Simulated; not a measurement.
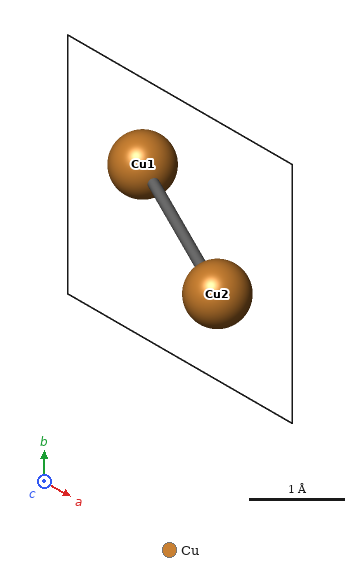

Figure 1. The input geometry of the first run (ball-and-stick view of the cell of the calculation, along the c axis; atoms are numbered from 1 in the order of the input).

## Mending a single-point calculation on Cu

System: Cu (P6₃/mmc, 2 atoms in the cell).
Method of the first run: DFT, PBE, plane waves, PAW, no spin polarisation.

The structure derives from a Materials Project entry. Some settings of this run were made unusual or wrong on purpose. Text and figures count atoms from 1; the logs count them from 0 in places.

### Input file, the first run
```yaml
crystal:
  lattice:
    - [2.7252844251, 0.0, 0.0]
    - [-1.3626422126, 2.3601655447, 0.0]
    - [0.0, 0.0, 3.9445766769]
  atoms:
    - { symbol: Cu, position: [0.3333333333, 0.6666666667, 0.25] }
    - { symbol: Cu, position: [0.6666666667, 0.3333333333, 0.75] }
basis:
  ecutwfc: 520.0
kpoints:
  mp_grid: { grid: [1, 1, 1] }
hamiltonian:
  xc: pbe
scf:
  occupations: { method: gaussian, width: 0.15 }
  max_iter: 50
output:
  forces: true
  eigenvalues: true
  stress: true
```

Command:
```bash
dft run input.yaml --threads 1 --pin off --max-ram 2048MiB --backend cpu --events-out ev --progress --plain --runs-dir out
```

Hardware: 1 thread of Arm Neoverse V2, 24 GiB of memory available, shared host.

### Output, shortened to warnings, some set-up lines, iterations and results (the first run)
```
Basis set: ecut = 520 eV, 675 PW (Γ), exchange–correlation on 48×48×60 points (8 copies of the dense FFT grid, shifted against one another)
Symmetry: 24 space group operations
k-points: 1
Initial density: superposition of atomic densities (neutral atoms: chi_scale 0, normalization atom), corrected by the library's trained network
[...]
SCF iter   1: F=—  HF=-13257.538473 eV  |F-HF|=—  |Δ(HF+E_count)|=         —  Δρ=9.91e-2  dr2=1.66e0  ethr=1.77e-3  ⟨swp⟩=5.0  Hψ=89  notcnv=0
SCF iter   2: F=—  HF=-13257.446822 eV  |F-HF|=—  |Δ(HF+E_count)|=   9.17e-2  Δρ=1.76e-1  dr2=4.23e0  ethr=1.77e-3  ⟨swp⟩=2.0  Hψ=54  notcnv=0  recentre
SCF iter   3: F=—  HF=-13257.223095 eV  |F-HF|=—  |Δ(HF+E_count)|=   2.24e-1  Δρ=5.83e-2  dr2=6.01e-1  ethr=1.77e-3  ⟨swp⟩=2.0  Hψ=51  notcnv=0
SCF iter   4: F=—  HF=-13257.086139 eV  |F-HF|=—  |Δ(HF+E_count)|=   1.37e-1  Δρ=1.67e-2  dr2=4.98e-2  ethr=1.58e-3  ⟨swp⟩=2.0  Hψ=36  notcnv=0
SCF iter   5: F=—  HF=-13257.095360 eV  |F-HF|=—  |Δ(HF+E_count)|=   9.22e-3  Δρ=2.55e-2  dr2=9.98e-2  ethr=1.31e-4  ⟨swp⟩=2.0  Hψ=46  notcnv=0
SCF iter   6: F=—  HF=-13257.083388 eV  |F-HF|=—  |Δ(HF+E_count)|=   1.20e-2  Δρ=1.58e-2  dr2=3.84e-2  ethr=1.31e-4  ⟨swp⟩=1.0  Hψ=23  notcnv=0
SCF iter   7: F=—  HF=-13257.075462 eV  |F-HF|=—  |Δ(HF+E_count)|=   7.93e-3  Δρ=2.65e-4  dr2=1.24e-5  ethr=1.01e-4  ⟨swp⟩=2.0  Hψ=35  notcnv=0
SCF iter   8: F=—  HF=-13257.075473 eV  |F-HF|=—  |Δ(HF+E_count)|=   1.02e-5  Δρ=6.59e-5  dr2=7.82e-7  ethr=3.26e-8  ⟨swp⟩=2.0  Hψ=39  notcnv=0
SCF iter   9: F=—  HF=-13257.075473 eV  |F-HF|=—  |Δ(HF+E_count)|=   3.31e-7  Δρ=1.15e-4  dr2=1.91e-6  ethr=2.63e-10  ⟨swp⟩=5.0  Hψ=105  notcnv=0
SCF iter  10: F=-13257.075473 eV  HF=-13257.075473 eV  |F-HF|=3.24e-10  |Δ(HF+E_count)|=   4.38e-7  Δρ=2.16e-6  dr2=4.58e-10  ethr=2.63e-10  ⟨swp⟩=3.0  Hψ=86  notcnv=0
SCF 1 converged in 10 iterations: F = -13257.075473 eV  dr2 = 4.58e-10
SCF converged after 10 iterations
Free energy (F): -13257.075473 eV
Harris-Foulkes:  -13257.075473 eV  (|F-HF|=3.24e-10)
Internal energy: -13257.075391 eV  (E = F + TS)
E sigma→0 (E₀):  -13257.075432 eV
Entropy (-TS):   -0.000082 eV (-0.041 meV/atom)
Fermi energy:    15.270538 eV
--- Per-component energies (eV) ---
  E_band       = -730.159803
  E_kinetic    = 601.783934
  E_local      = -8456.784797  (includes V_loc(G=0)·N_el)
  E_nonlocal   = 799.818894
  E_hartree    = 3746.371152
  E_xc         = -177.909936
  E_vxc        = -229.415923  (∫ρ·V_xc dr)
  E_paw        = -3344.682660  (= ΣΔE_a)
  E_vpaw       = -938.306022  (= ΣTr[D̂ρ^β])
  E_aug_tail   = 0.000241  (compensation charges beyond the density's cutoff)
  E_ewald      = -6425.672219
  E_smearing   = -0.000082  (= −TS)
  E_closure    = 0.000000  (closes the sum)
  Σ components = -13257.075473   (vs F -13257.075473, Δ=0.00e0)
--- Forces (eV/Å), atoms counted from 1 ---
  atom   1  Cu    -0.00000000    -0.00000000     0.00000000
  atom   2  Cu     0.00000000     0.00000000     0.00000000
  max |Σ_I F_I| component: 2.21e-24 eV/Å
--- Stress (GPa, compression-positive) ---
      -23.301021      -0.000000       0.000000
       -0.000000     -23.301021       0.000000
        0.000000       0.000000      -7.701257
  P = ⅓ Tr σ = -18.1011 GPa (-181.011 kbar)
```

> What went wrong, and how is the input to be mended?

The input was spoiled on purpose: one k-point for a small cell (`kpoints.mp_grid.grid`). One point cannot sample the zone of a small cell. The run converged all the same; its numbers are those of the faulty input and shouldn't be used.

A run of the same system that converges differs from this input as follows (lines with − go, lines with + come):
```diff
-  mp_grid: { grid: [1, 1, 1] }
+  mp_grid: { grid: [21, 21, 12] }
-  max_iter: 50
```

### Output, shortened to warnings, some set-up lines, iterations and results (the second run)
```
Basis set: ecut = 520 eV, 675 PW (Γ), exchange–correlation on 48×48×60 points (8 copies of the dense FFT grid, shifted against one another)
Symmetry: 24 space group operations
k-points: 336 of 5292
Initial density: superposition of atomic densities (neutral atoms: chi_scale 0, normalization atom), corrected by the library's trained network
[...]
SCF iter   1: F=—  HF=-13250.211249 eV  |F-HF|=—  |Δ(HF+E_count)|=         —  Δρ=1.77e-3  dr2=3.36e-4  ethr=1.77e-3  ⟨swp⟩=4.7  Hψ=28006  notcnv=0
SCF iter   2: F=—  HF=-13250.211626 eV  |F-HF|=—  |Δ(HF+E_count)|=   3.77e-4  Δρ=1.65e-3  dr2=3.96e-4  ethr=8.84e-7  ⟨swp⟩=2.6  Hψ=18161  notcnv=0
SCF iter   3: F=—  HF=-13250.211661 eV  |F-HF|=—  |Δ(HF+E_count)|=   3.52e-5  Δρ=6.84e-4  dr2=5.66e-5  ethr=8.84e-7  ⟨swp⟩=2.0  Hψ=11350  notcnv=0
SCF iter   4: F=—  HF=-13250.211648 eV  |F-HF|=—  |Δ(HF+E_count)|=   1.28e-5  Δρ=4.81e-5  dr2=2.38e-7  ethr=1.49e-7  ⟨swp⟩=2.0  Hψ=11174  notcnv=0
SCF iter   5: F=-13250.211649 eV  HF=-13250.211649 eV  |F-HF|=1.18e-8  |Δ(HF+E_count)|=   4.00e-7  Δρ=1.13e-5  dr2=1.01e-8  ethr=6.27e-10  ⟨swp⟩=2.0  Hψ=11402  notcnv=0
SCF iter   6: F=-13250.211649 eV  HF=-13250.211649 eV  |F-HF|=3.20e-10  |Δ(HF+E_count)|=   1.32e-8  Δρ=1.16e-6  dr2=1.02e-10  ethr=2.65e-11  ⟨swp⟩=2.1  Hψ=25291  notcnv=0
SCF 1 converged in 6 iterations: F = -13250.211649 eV  dr2 = 1.02e-10
SCF converged after 6 iterations
Free energy (F): -13250.211649 eV
Harris-Foulkes:  -13250.211649 eV  (|F-HF|=3.20e-10)
Internal energy: -13250.205389 eV  (E = F + TS)
E sigma→0 (E₀):  -13250.208519 eV
Entropy (-TS):   -0.006260 eV (-3.130 meV/atom)
Fermi energy:    15.249273 eV
--- Per-component energies (eV) ---
  E_band       = -767.936122
  E_kinetic    = 598.448149
  E_local      = -8388.322297  (includes V_loc(G=0)·N_el)
  E_nonlocal   = 783.207102
  E_hartree    = 3689.080855
  E_xc         = -177.936402
  E_vxc        = -229.538427  (∫ρ·V_xc dr)
  E_paw        = -3329.010816  (= ΣΔE_a)
  E_vpaw       = -909.892105  (= ΣTr[D̂ρ^β])
  E_aug_tail   = 0.000240  (compensation charges beyond the density's cutoff)
  E_ewald      = -6425.672219
  E_smearing   = -0.006260  (= −TS)
  E_closure    = -0.000000  (closes the sum)
  Σ components = -13250.211649   (vs F -13250.211649, Δ=0.00e0)
--- Forces (eV/Å), atoms counted from 1 ---
  atom   1  Cu     0.00000000    -0.00000000     0.00000000
  atom   2  Cu     0.00000000     0.00000000     0.00000000
  max |Σ_I F_I| component: 4.63e-18 eV/Å
--- Stress (GPa, compression-positive) ---
       -9.496351      -0.000000       0.000000
       -0.000000      -9.496351       0.000000
        0.000000       0.000000       3.787183
  P = ⅓ Tr σ = -5.0685 GPa (-50.685 kbar)
```

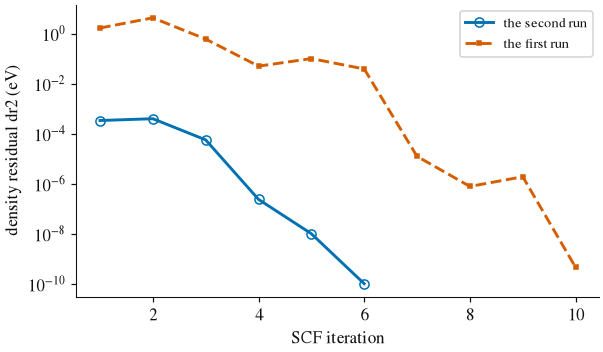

Figure 2. Convergence of the two runs: density residual dr2 against the SCF iteration. The second run takes 6 iterations in all, and the first run takes 10.

### The two runs side by side

```tsv
quantity	the first run	the second run
outcome	converged	converged
free energy per atom (eV)	−6628.5377	−6625.1058
energy per atom, smearing taken to zero (eV)	−6628.5377	−6625.1043
gap on the mesh (eV)	0.85	0.00
pressure (GPa)	−18.10	−5.07
largest force (eV/Å)	0.000	0.000
SCF iterations	10	6
irreducible k-points	1	336
plane waves at Γ	675	675
```

The free energy of the second run is 3431.9 meV per atom higher, which comes mainly from the change of mesh; a solver setting shouldn't move a converged energy. The gap of 0.85 eV on the mesh closes. Between meshes this is a matter of sampling: the true gap is no larger than the smaller value. The pressure goes from −18.10 to −5.07 GPa. The SCF takes 6 iterations against 10. The irreducible k-points go from 1 to 336.

Time and hardware: of two timed runs behind this (inputs of 2 atoms), the shorter took 0.36 s of wall time and the longer 10 s, on one thread of Arm Neoverse V2. Among them: PBE single point, 10 s. The machines were shared, and the program was a development build.
